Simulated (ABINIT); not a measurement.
## Electronic structure of HfTe2 in real space

```cif
data_structure
_symmetry_space_group_name_H-M 'P 1'
_symmetry_Int_Tables_number 1
_cell_length_a 3.9924
_cell_length_b 3.9924
_cell_length_c 7.0324
_cell_angle_alpha 90.000
_cell_angle_beta 90.000
_cell_angle_gamma 120.000
_cell_volume 97.07
loop_
_atom_site_label
_atom_site_type_symbol
_atom_site_fract_x
_atom_site_fract_y
_atom_site_fract_z
_atom_site_occupancy
Hf1 Hf 0.00000 0.00000 0.00000 1
Te1 Te 0.66667 0.33333 0.75270 1
Te2 Te 0.33333 0.66667 0.24730 1
```

Space group P-3m1; a structure from a database of computed crystals, not necessarily the ambient phase.

Method: ABINIT 10.8.3, Kohn-Sham DFT of a periodic cell, PBEsol, PseudoDojo NC SR PBEsol v0.4.1 standard.

The density is the valence pseudo-density of a pseudopotential calculation; it isn't the true density close to the nuclei.

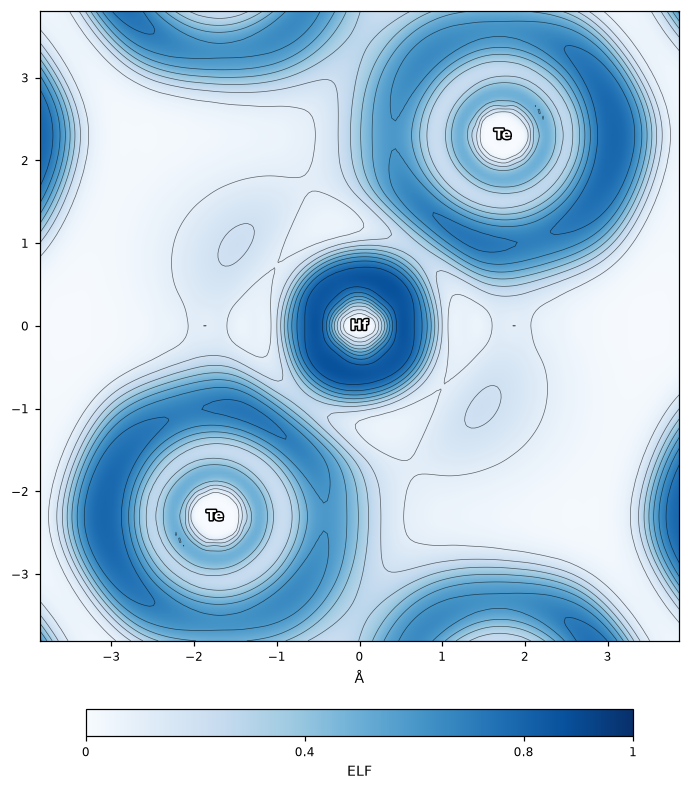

Figure 1. ELF on the (110) plane of the conventional cell.

### Read the bonding off the picture.

- The plane passes through Hf and Te nuclei.
- Hf–Te (2.89 Å): the ELF peaks at about 0.70 in the valence shell of Te, 1.3 Å from its nucleus, and is about 0.60 at the midpoint.
- The features right at Hf lie inside the core regions, where the map follows smoothed inner orbitals and isn't to be read closely.

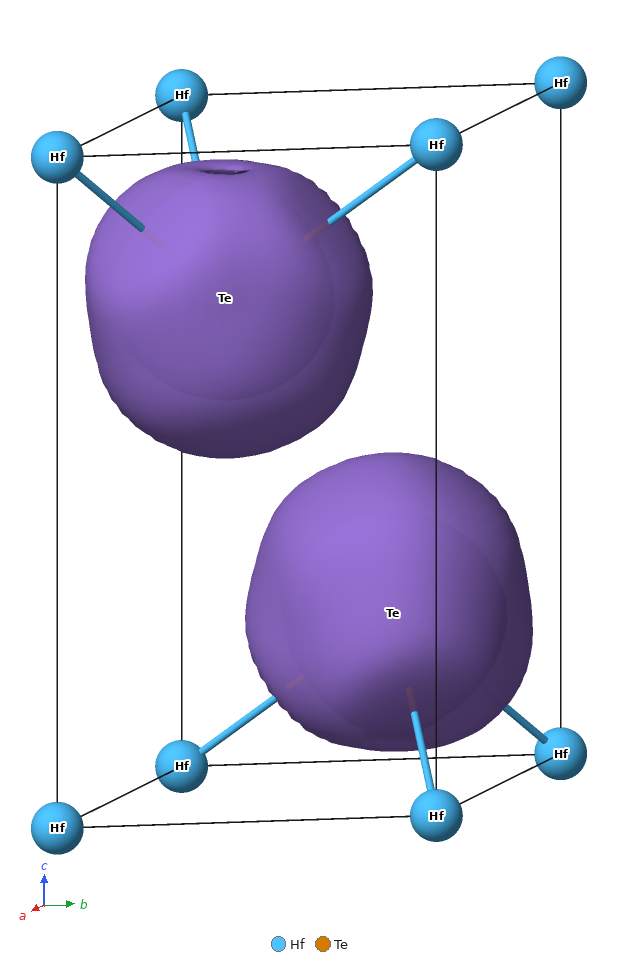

Figure 2. Isosurface of the ELF at 0.6 (purple), seen slightly off an axis. Only the valence region is drawn (cores and ρ < 0.01 e/Å³ removed). Sticks mark near contacts.

### What do the ELF domains correspond to?

At this value the surface marks out two regions wrapped around Te (the valence shell of each), counted in one cell of 3 atoms. Any copies at cell faces, edges or corners count once.

Time and hardware: the PBEsol single point behind this (3 atoms in its input) needed 64 s of wall time on 4 MPI ranks of Intel Xeon 6975P-C (Granite Rapids). Launch command: `mpirun --bind-to none -np 4 abinit run.abi > log 2>&1`. The host was shared with other jobs.
